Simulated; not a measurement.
# PtSeS: a relaxation

Aim: relax the cell and atoms of PtSeS.

Computed with an electronic-structure code (DFT PBEsol, scalar-relativistic, plane waves, PAW, unless a step's input says otherwise).

## (1) The structure to begin with

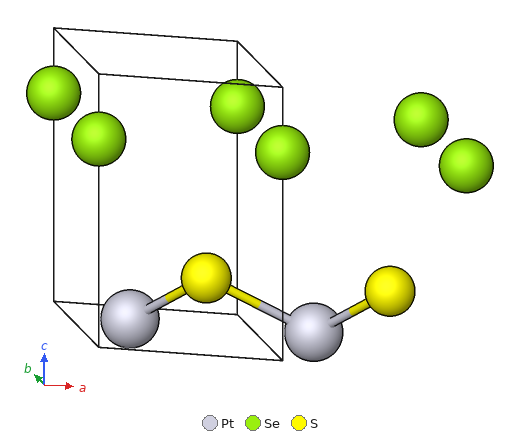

Start, viewed slightly off an axis; platinum light grey, selenium green, sulfur yellow. 2×1×1 cells are drawn. Atoms on the faces are drawn again on the opposite ones.

Structure file:

```
CELL_PARAMETERS angstrom
3.68248 0.00000 0.00000
-1.84124 3.18912 0.00000
0.00000 0.00000 5.42638
ATOMIC_POSITIONS crystal
Pt 0.33333 0.66667 0.00807
Se 0.00000 0.00000 0.76167
S 0.66667 0.33333 0.23026
```

The structure comes from the Materials Project (structure only).

## (2) Probe: one point at the start

Contents of input.yaml:

```yaml
crystal:
  lattice:
    - [3.6824833998, 0.0, 0.0]
    - [-1.8412416999, 3.1891241733, 0.0]
    - [0.0, 0.0, 5.42638]
  atoms:
    - { symbol: Pt, position: [0.33333333, 0.66666667, 0.008069] }
    - { symbol: Se, position: [0.0, 0.0, 0.76167] }
    - { symbol: S, position: [0.66666667, 0.33333333, 0.230261] }
basis:
  ecutwfc: 420
kpoints:
  mp_grid: { grid: [6, 6, 4] }
hamiltonian:
  xc: pbesol
scf:
  occupations: { method: gaussian, width: 0.1 }
output:
  forces: true
  stress: true
  eigenvalues: true
```

Started as:

```bash
dft run input.yaml --threads 4 --pin off --max-ram 9216MiB --backend cpu --events-out ev --progress --plain --runs-dir out
```

The program printed (excerpt; [...] marks lines left out):

```text
Warning: RAYON_NUM_THREADS=4 ignored (pool sized by the plan → 4); use --threads N
[...]
Pseudopotentials: kind: paw
Pseudopotential: Pt, paw, valence charge 18, recommended cutoff 420 eV (normal), Pt.paw
Pseudopotential: Se, paw, valence charge 16, recommended cutoff 420 eV (normal), Se.paw
Pseudopotential: S, paw, valence charge 6, recommended cutoff 420 eV (normal), S.paw
Functional definition: PBEsol
[...]
Crystal: 3 atoms, lattice volume = 63.727 Å³
Basis set: ecut = 420 eV, 1243 PW (Γ), exchange–correlation on 50×50×80 points (8 copies of the dense FFT grid, shifted against one another)
Bands: 24, of which v1, the nominal top of the filled ones, is band 20 counted from 1 (19 counted from 0)
Symmetry: 6 space group operations
[...]
SCF iter   7: F=-18694.066822 eV  HF=-18694.066822 eV  |F-HF|=3.86e-9  |Δ(HF+E_count)|=   5.39e-7  Δρ=7.44e-6  dr2=5.44e-8  ethr=2.50e-10  ⟨swp⟩=3.0  Hψ=2300  notcnv=0
[...]
SCF converged after 7 iterations
Free energy (F): -18694.066822 eV
[...]
E sigma→0 (E₀):  -18694.066814 eV
Entropy (-TS):   -0.000014 eV (-0.005 meV/atom)
Fermi energy:    10.438773 eV
[...]
--- Forces (eV/Å), atoms counted from 1 ---
  atom   1  Pt    -0.00000000     0.00000000    -0.04804708
  atom   2  Se    -0.00000000     0.00000000     0.50650640
  atom   3  S     -0.00000000     0.00000000    -0.45842944
[...]
--- Stress (GPa, compression-positive) ---
       -5.324091       0.000000       0.000000
        0.000000      -5.324091       0.000000
        0.000000       0.000000      -4.372159
  P = ⅓ Tr σ = -5.0068 GPa (-50.068 kbar)
--- Band table (eV; the first three rows and the last of 24) ---
[... band rows left out ...]
[...]
```

It took 0.66 s on 4 threads of Intel Xeon 6975P-C (Granite Rapids), shared host; peak memory 0.42 GiB.

From the probe: pressure -5.0 GPa, largest force 0.51 eV/Å, gap on this mesh 0.42 eV. The gap decides the next run's mesh: 12×12×8 points and a smearing of 0.02 eV.

[end of part 1 of 3]
